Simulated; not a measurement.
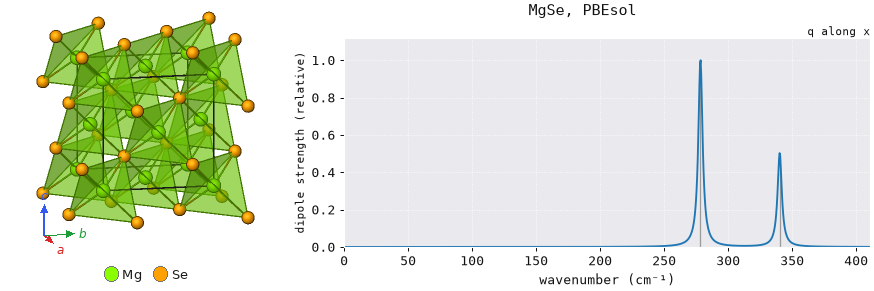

Plotted: polar optical modes, transverse and longitudinal, approaching the zone centre along x for MgSe, space group F-43m (No. 216). Lines are broadened by Lorentzians of 4 cm⁻¹ full width; the spectrum is scaled to its strongest line. The conventional cell is drawn beside the plot.

Starting cell:
```xyz
2
Lattice="0.0000 2.9486 2.9486 2.9486 0.0000 2.9486 2.9486 2.9486 0.0000" Properties=species:S:1:pos:R:3 pbc="T T T"
Mg    0.0000    0.0000    0.0000
Se    1.4743    1.4743    1.4743
```

Calculation: optical phonons of an insulator on the approach to the zone centre along x, y and z with the field of polar modes, imaginary frequencies are negative; plane waves with PAW datasets. Level: PBEsol, no spin polarisation.

| setting | value |
| --- | --- |
| wave cutoff | 420 eV |
| k mesh | 8×8×8 |
| occupations | fixed |
| pressure | 1 GPa |

Q: Which of the stronger lines are transverse and which longitudinal?

A: The transverse (TO, twofold) lines lie at 278.3 and the longitudinal (LO) ones at 340.2 cm⁻¹, the same along x, y and z by the cubic symmetry.

The computed values:

```json
{"at": "x", "frequency (cm⁻¹)": "278.3", "degeneracy": "2", "dipole strength ((D/Å)²/amu)": "8.76"}
{"at": "x", "frequency (cm⁻¹)": "340.2", "degeneracy": "1", "dipole strength ((D/Å)²/amu)": "4.38"}
```

Timing: the PBEsol phonon run behind this needed 2 min (wall time) on one thread (processor not recorded). Command: `dft run input.yaml --threads 1 --pin off --max-ram 1228MiB --backend cpu --events-out ev --progress --plain --runs-dir out`. The program was a development build.
